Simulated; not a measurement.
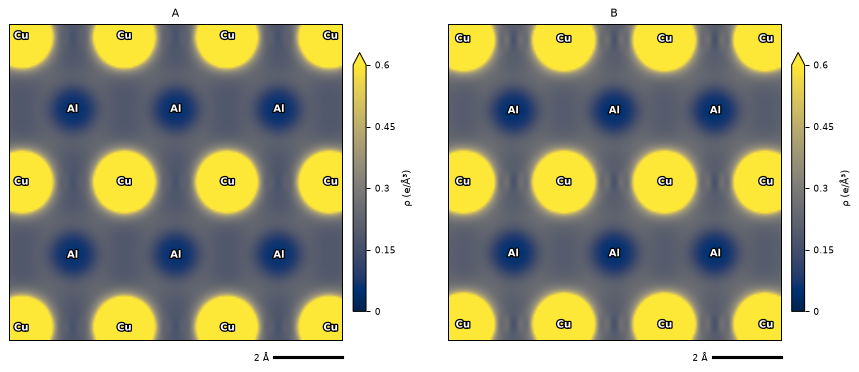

AlCu. The valence charge density (pseudo) of two cells that differ in size, on the (011̄) plane of each (indices in the axes of the calculation cell), at one length scale and on one colour scale; one has 12.9 and the other 13.7 Å³ an atom.

Theory: Kohn-Sham DFT of a periodic cell, PBE0, built-in PAW.

The larger cell:

```
Cu Al
1.0
     3.01736    0.00000    0.00000
     0.00000    3.01736    0.00000
     0.00000    0.00000    3.01736
Cu Al
1 1
Direct
  0.50000 0.50000 0.50000
  0.00000 0.00000 0.00000
```

The smaller cell: a = 2.957 Å, b = 2.957 Å, c = 2.957 Å, α = 90.00°, β = 90.00°, γ = 90.00°.

Which is the denser cell? Describe the effect of the change.

Answer. Panel B is the smaller cell, by 6 % in volume. From the larger cell to the smaller, the shortest Al–Cu contact goes from 2.61 to 2.56 Å, and the density at its midpoint from 0.24 to 0.26 e/Å³; the pressure goes from −2.4 to 2.0 GPa.

Of two timed runs behind this (PBE0 single point; inputs of 2 atoms), the shorter took 19 s of wall time and the longer 32 s, on one NVIDIA H100 GPU, with 2 threads of AMD EPYC 7R13 (Zen 3). The hosts were shared, so the times are rough. The program was a development build.
